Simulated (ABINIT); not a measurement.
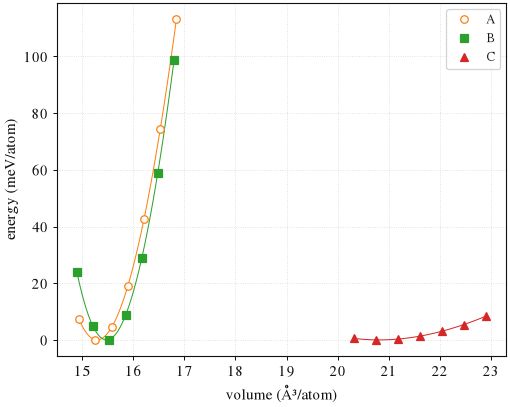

The plot gives the computed energy against volume, with one curve for each element, for Li, Mo and W (all in space group Im-3m (No. 229)). The labels are replaced by letters.

Calculation (ABINIT 10.8.3): plane-wave DFT, no spin polarisation; energies at scaled volumes of the given cell, shape and fractions fixed, counted from the fit's minimum, third-order Birch-Murnaghan fit. Level: HCTH407.

occupations Fermi–Dirac; smearing width 0.05 eV; potentials JTH PAW PBE v2.0; wave cutoff 408.2 eV.

> Which letter stands for which compound?

A: Mo; B: W; C: Li.

Keep in mind: pressures at fixed basis lie under the slope of the energies; the cutoff is too low for a sound stress, which is left out (W).

Time and hardware: 3 timed runs behind this (HCTH407 equation of state) took 37 to 88 s of wall time each, on one thread of various AMD EPYC and Arm Neoverse processors. The hosts were shared, so the times are rough.
